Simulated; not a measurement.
**Single-point calculation of NaNbN$_{2}$**

System: NaNbN$_{2}$ (R-3m, 4 atoms in the cell).
Method: DFT PBE, scalar-relativistic, plane waves, PAW, no spin polarisation.

The structure derives from a Materials Project entry. It belongs to a series of runs on one base structure; here: functional PBE, a random strain and shift of atoms within the space group. Figures and captions count atoms from 1; the log counts them from 0 in places.

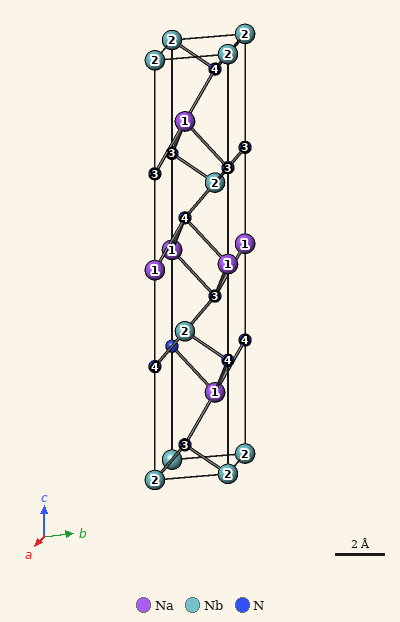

Fig. 1: The input geometry (ball-and-stick view of the cell 3 times as large as that of the calculation, set on its symmetry axes, seen slightly off an axis; atoms are numbered from 1 in the order of the input). Near neighbours in the crystal (not all of them lie inside the picture): Na has 6 N at 2.61 Å; Nb has 6 N at 2.14 Å; N has 3 Na at 2.61 Å and 3 Nb at 2.14 Å.

The input:
```yaml
crystal:
  lattice:
    - [1.5767670367, 0.9103468731, 5.9997880584]
    - [-1.5767670367, 0.9103468731, 5.9997880584]
    - [0.0, -1.8206937462, 5.9997880584]
  atoms:
    - { symbol: Na, position: [0.5, 0.5, 0.5] }
    - { symbol: Nb, position: [0.0, 0.0, 0.0] }
    - { symbol: "N", position: [0.72964324, 0.72964324, 0.72964324] }
    - { symbol: "N", position: [0.27035676, 0.27035676, 0.27035676] }
basis:
  ecutwfc: 420
kpoints:
  mp_grid: { grid: [12, 12, 12] }
hamiltonian:
  xc: pbe
scf:
  occupations: { method: gaussian, width: 0.02 }
output:
  forces: true
  stress: true
  eigenvalues: true
```

Launch command:
```bash
dft run input.yaml --threads 1 --pin off --max-ram 1331MiB --backend cpu --events-out ev --progress --plain --runs-dir out
```

Output:
```
basis.fft_grid_basis auto: the FFT boxes are laid along the combinations [[1, 0, -1], [0, 1, -1], [0, 0, 1]] of the cell's own vectors, 3.154, 3.154 and 6.270 Å long. The dense box has 24×24×45 points. Along the cell's own vectors, as sized, it would have 45×45×45, 3.52 times as many. Of the 12 symmetry operations that the crystal satisfies within crystal.symmetry.tolerance (time reversal apart; of a slab, those that keep its plane) the dense box along the cell's own vectors carries 12, and the one as laid loses 8 of those. basis.fft_grid_basis: typed keeps the cell's own vectors: state it where this run's energies or levels are differenced outside the engine with another run's, or held beside a run that keeps those vectors.
Engine: dft, x86_64-unknown-linux-gnu
Pseudopotentials: kind: paw
Pseudopotential: Na, paw, valence charge 9, recommended cutoff 420 eV (normal), Na.paw
Pseudopotential: Nb, paw, valence charge 13, recommended cutoff 420 eV (normal), Nb.paw
Pseudopotential: N, paw, valence charge 5, recommended cutoff 420 eV (normal), N.paw
Functional definition: PBE
  parameter kappa = 0.804
  parameter beta = 0.06672455060314922
  exchange = pbe_x(kappa = kappa, mu = beta*pi^2/3)
  correlation = pbe_c(beta = beta)
Crystal: 4 atoms, lattice volume = 51.673 Å³
Basis set: ecut = 420 eV, 999 PW (Γ), FFT grids on a1−a3, a2−a3, a3, exchange–correlation on 48×48×90 points (8 copies of the dense FFT grid, shifted against one another)
Bands: 20, of which v1, the nominal top of the filled ones, is band 16 counted from 1 (15 counted from 0)
Symmetry: 12 space group operations
Space group: R-3m (ITA 166), of the structure as read, at distance tolerance 3.7e-5 Å
k-points: 189 of 1728
Non-local potential: Na, projectors of the file, l = 0: 3, l = 1: 2, l = 2: 1
Non-local potential: Nb, projectors of the file, l = 0: 3, l = 1: 2, l = 2: 2, l = 3: 1
Non-local potential: N, projectors of the file, l = 0: 2, l = 1: 2, l = 2: 1
PAW form: soft (Blöchl's): semilocal exchange-correlation on the pseudo side does not see the compensation charge
PAW one-centre angular grid: Na, 110 points (default); XC on 64 Gauss nodes
PAW one-centre angular grid: Nb, 590 points (default); XC on 64 Gauss nodes
PAW one-centre angular grid: N, 110 points (default); XC on 64 Gauss nodes
Initial density: superposition of atomic densities (neutral atoms: chi_scale 0, normalization atom), corrected by the library's trained network
Initial wavefunctions: pseudopotential atomic-orbital guess
Functional: x = pbe(κ = 0.804, μ = 0.2195149727645171), c = pbe(β = 0.06672455060314922)
SCF iter   1: F=—  HF=-6809.724493 eV  |F-HF|=—  |Δ(HF+E_count)|=         —  Δρ=5.28e-3  dr2=2.18e-2  ethr=1.77e-3  ⟨swp⟩=6.1  Hψ=18296  notcnv=0
preconditioner: auto → none  [insulator: Δε(μ)=0.950 eV  Ē_g=13.473 eV  σ=0.020 eV  W_gap=1.00  n_scr=16 (ndim 8)  ℏωp=24.2 eV  f_vac=0.046  D(μ)=0.00/eV (n_scr^D=0)  ε∞_Penn≈4.2]
SCF iter   2: F=—  HF=-6809.729830 eV  |F-HF|=—  |Δ(HF+E_count)|=   5.34e-3  Δρ=7.98e-3  dr2=5.12e-2  ethr=6.81e-5  ⟨swp⟩=2.3  Hψ=7458  notcnv=0
SCF iter   3: F=—  HF=-6809.721149 eV  |F-HF|=—  |Δ(HF+E_count)|=   8.68e-3  Δρ=9.56e-4  dr2=3.75e-4  ethr=6.81e-5  ⟨swp⟩=2.0  Hψ=6001  notcnv=0
SCF iter   4: F=—  HF=-6809.721258 eV  |F-HF|=—  |Δ(HF+E_count)|=   1.08e-4  Δρ=1.36e-4  dr2=8.94e-6  ethr=1.17e-6  ⟨swp⟩=2.2  Hψ=5226  notcnv=0
SCF iter   5: F=—  HF=-6809.721254 eV  |F-HF|=—  |Δ(HF+E_count)|=   3.54e-6  Δρ=5.81e-5  dr2=1.36e-6  ethr=2.79e-8  ⟨swp⟩=2.1  Hψ=5938  notcnv=0
SCF iter   6: F=—  HF=-6809.721254 eV  |F-HF|=—  |Δ(HF+E_count)|=   2.85e-7  Δρ=1.58e-5  dr2=1.34e-7  ethr=4.24e-9  ⟨swp⟩=2.0  Hψ=5292  notcnv=0
SCF iter   7: F=-6809.721254 eV  HF=-6809.721254 eV  |F-HF|=2.19e-9  |Δ(HF+E_count)|=   3.24e-8  Δρ=4.19e-6  dr2=6.49e-9  ethr=3.13e-10  ⟨swp⟩=4.2  Hψ=11984  notcnv=0
SCF 1 converged in 7 iterations: F = -6809.721254 eV  dr2 = 6.49e-9
  greatest PAW one-centre occupation: 0.999 electrons in one spin orbital (limit 2), on the Na atom at site 0 (counted from 0), in its partial waves of l = 0
SCF converged after 7 iterations
Free energy (F): -6809.721254 eV
Harris-Foulkes:  -6809.721254 eV  (|F-HF|=2.19e-9)
Internal energy: -6809.721254 eV  (E = F + TS)
E sigma→0 (E₀):  -6809.721254 eV
Fermi energy:    10.220491 eV
--- Per-component energies (eV) ---
  E_band       = -312.674352
  E_kinetic    = 770.920440
  E_local      = -2494.260182  (includes V_loc(G=0)·N_el)
  E_nonlocal   = 321.229236
  E_hartree    = 843.685158
  E_xc         = -334.825340
  E_vxc        = -415.836665  (∫ρ·V_xc dr)
  E_paw        = -3588.350864  (= ΣΔE_a)
  E_vpaw       = -182.096620  (= ΣTr[D̂ρ^β])
  E_aug_tail   = 0.000162  (compensation charges beyond the density's cutoff)
  E_ewald      = -2328.119866
  E_smearing   = -0.000000  (= −TS)
  E_closure    = -0.000000  (closes the sum)
  Σ components = -6809.721254   (vs F -6809.721254, Δ=0.00e0)
--- Forces (eV/Å), atoms counted from 1 ---
  atom   1  Na    -0.00000000     0.00000000     0.00000000
  atom   2  Nb     0.00000000     0.00000000     0.00000000
  atom   3  N      0.00000000    -0.00000000    -0.50183520
  atom   4  N     -0.00000000     0.00000000     0.50183520
  max |Σ_I F_I| component: 1.85e-17 eV/Å
--- Stress (GPa, compression-positive) ---
       -5.217894       0.000000      -0.000000
        0.000000      -5.217894       0.000000
       -0.000000       0.000000     -11.839619
  P = ⅓ Tr σ = -7.4251 GPa (-74.251 kbar)
--- Band table (eV; the first three rows and the last of 189) ---
  k-point 0: bands = ["-45.6793", "-41.3790", "-21.7714", "-21.4219", "-21.4219", "-13.2646", "-13.2646", "-13.2569", "-4.5384", "-2.5421", "4.5314", "5.7895", "5.7895", "8.7658", "9.7722", "9.7722", "11.0161", "11.0161", "12.2003", "14.1190"]
  k-point 1: bands = ["-45.6743", "-41.3781", "-21.7621", "-21.4696", "-21.4318", "-13.2747", "-13.2668", "-13.2548", "-4.4231", "-2.6068", "4.6691", "5.6987", "5.8785", "8.9381", "9.1687", "9.4260", "11.2391", "11.4052", "12.2679", "14.3255"]
  k-point 2: bands = ["-45.6609", "-41.3758", "-21.7369", "-21.5977", "-21.4589", "-13.3020", "-13.2727", "-13.2492", "-4.1104", "-2.7708", "5.0072", "5.6138", "6.1055", "7.9941", "8.9192", "9.3313", "11.3754", "12.0312", "12.4898", "14.5985"]
  k-point 188: bands = ["-45.6792", "-41.3790", "-21.7710", "-21.4219", "-21.4219", "-13.2646", "-13.2646", "-13.2606", "-4.4454", "-2.6919", "5.1185", "5.7981", "5.7981", "7.5162", "9.7393", "9.7393", "11.0231", "11.0231", "13.0372", "14.9514"]
```

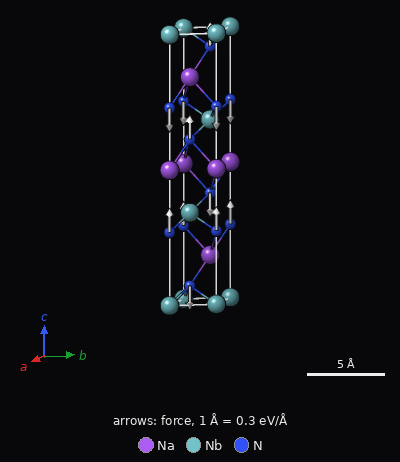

Fig. 2: Forces on the atoms as white arrows (ball-and-stick view of the cell 3 times as large as that of the calculation, set on its symmetry axes, seen slightly off an axis). The largest act on N3, N4 (0.50 eV/Å). Atoms are counted from 1 in the order of the input and aren't labelled in the picture. The geometry is not a stationary point of this energy.

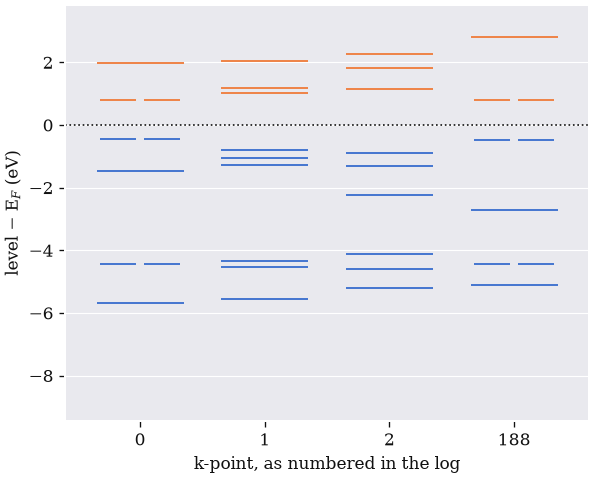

Fig. 3: Kohn–Sham levels near the Fermi level (dotted) at the few k-points that the log prints; levels within 0.02 eV of each other stand side by side. Among these points the highest filled and lowest empty levels are 1.24 eV apart; the gap on the full mesh, 0.90 eV, has an edge at a point that isn't printed.

Key numbers:

| quantity | value |
| --- | --- |
| outcome | converged |
| space group (tolerance 0.01 Å) | R-3m (166) |
| electrons treated | 32 |
| free energy | −6809.7213 eV |
| Fermi energy | 10.220 eV |
| gap on the k-point mesh | 0.90 eV |
| pressure | −7.43 GPa |
| largest force (length of the vector) | 0.502 eV/Å |
| hardware | 1 thread of an x86-64 CPU, shared host |
| wall time | 22 s |
| peak memory | 0.46 GiB |
